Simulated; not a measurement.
Al₂O₃

Input file:

```
crystal:
  lattice:
    - [2.8843249483, 0.0, 0.0]
    - [-1.4421624742, 2.497898678, 0.0]
    - [0.0, 0.0, 9.33675446]
  atoms:
    - { symbol: Al, position: [0.0, 0.0, 0.85000767] }
    - { symbol: Al, position: [0.0, 0.0, 0.14999233] }
    - { symbol: O, position: [0.3333333333, 0.6666666667, 0.77768308] }
    - { symbol: O, position: [0.6666666667, 0.3333333333, 0.0] }
    - { symbol: O, position: [0.3333333333, 0.6666666667, 0.22231692] }
hamiltonian:
  xc: pbe
  pseudopotentials: { kind: paw }
kpoints:
  mp_grid: { grid: [11, 11, 3] }
scf:
  occupations: { method: fermi_dirac, width: 0.05 }
output:
  forces: true
  stress: true
  eigenvalues: true
  write_density: true
  write_potential: true
  elf: true
  volumetric_format: npy
```

Launched as:

```sh
dft run input.yaml --threads 2 --pin off --max-ram 5120MiB --backend cpu --events-out ev --progress --plain --runs-dir out
```

Below, planes, directions and counts refer to the conventional cell (a = 2.88 Å, b = 2.88 Å, c = 9.34 Å, α = 90.00°, β = 90.00°, γ = 120.00°).

Space group P-6m2; a cell that goes back to a database of computed crystals (as listed there, or changed since), not necessarily the ambient phase.

These are results of Kohn-Sham DFT of a periodic cell, PBE, built-in PAW, not measurements.

In a PAW calculation such maps are meaningful between the atoms, not at the nuclei.

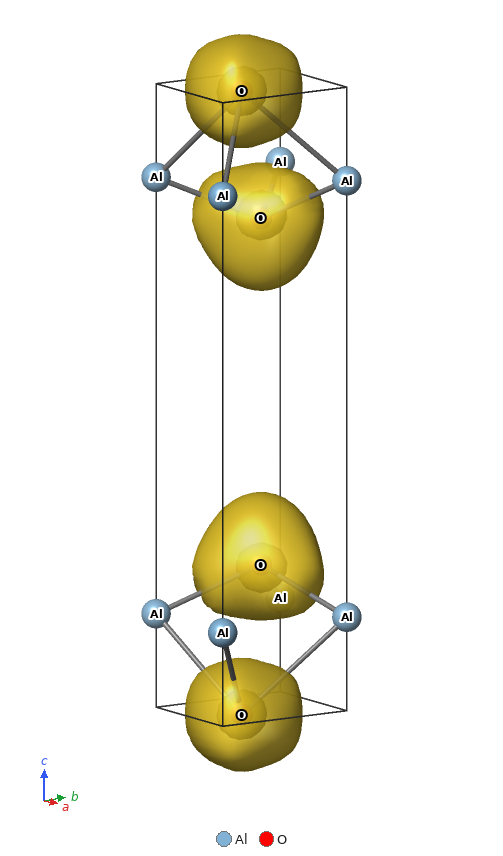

Figure 1. Isosurface of the electron localisation function at 0.7 (yellow), seen slightly off an axis. Only the valence region is drawn (cores and ρ < 0.01 e/Å³ removed). Sticks mark near contacts.

Q: What do the ELF domains correspond to?

A: The surface consists of two regions on O in which the atom's valence shell and bonds are merged and one region wrapped around O (its valence shell), counted in one cell of 5 atoms. Any copies at cell faces, edges or corners count once. Along the contacts the grid gives the following. Al–O (1.80 Å): the ELF peaks at about 0.85 in the valence shell of O, 0.7 Å from its nucleus, and is about 0.85 at the midpoint.

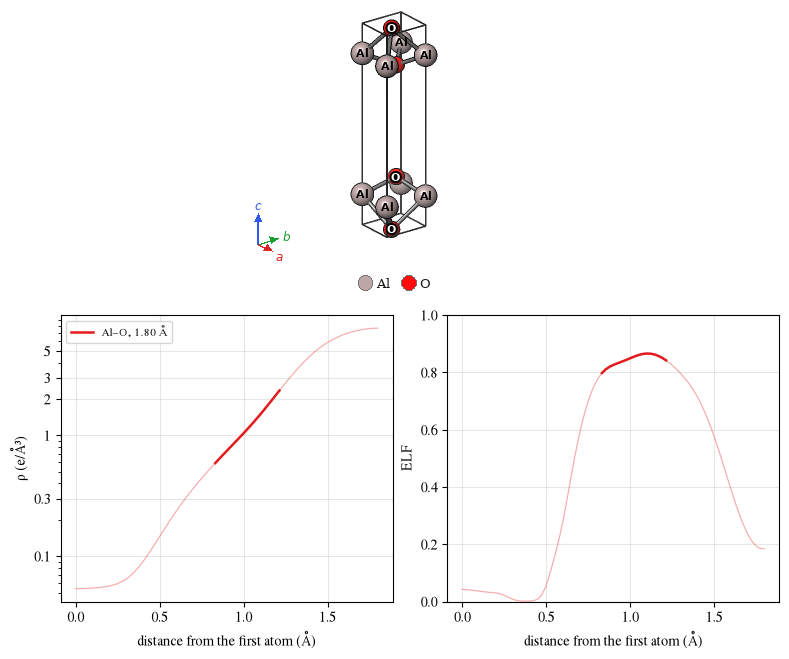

Figure 2. Valence electron density and electron localisation function along straight lines between neighbouring atoms. Thin, pale parts lie inside the atomic spheres. The structure is drawn too.

Q: What can be read from the curves?

A: Al–O (1.80 Å): the density is about 0.74 e/Å³ at the midpoint; the ELF peaks at about 0.85 in the valence shell of O, 0.7 Å from its nucleus, and is about 0.85 at the midpoint.

Q: Does the calculation give a band gap?

A: It is gapped, with a Kohn–Sham gap of 4.8 eV on the k-point mesh, an upper bound to the gap of this method.

The PBE single point behind this (5 atoms in its input) took 5 s of wall time on 2 threads of Intel Xeon at 2.5 GHz (Skylake/Cascade Lake), with a peak memory of 0.37 GiB. The host was shared, and the program was a development build.
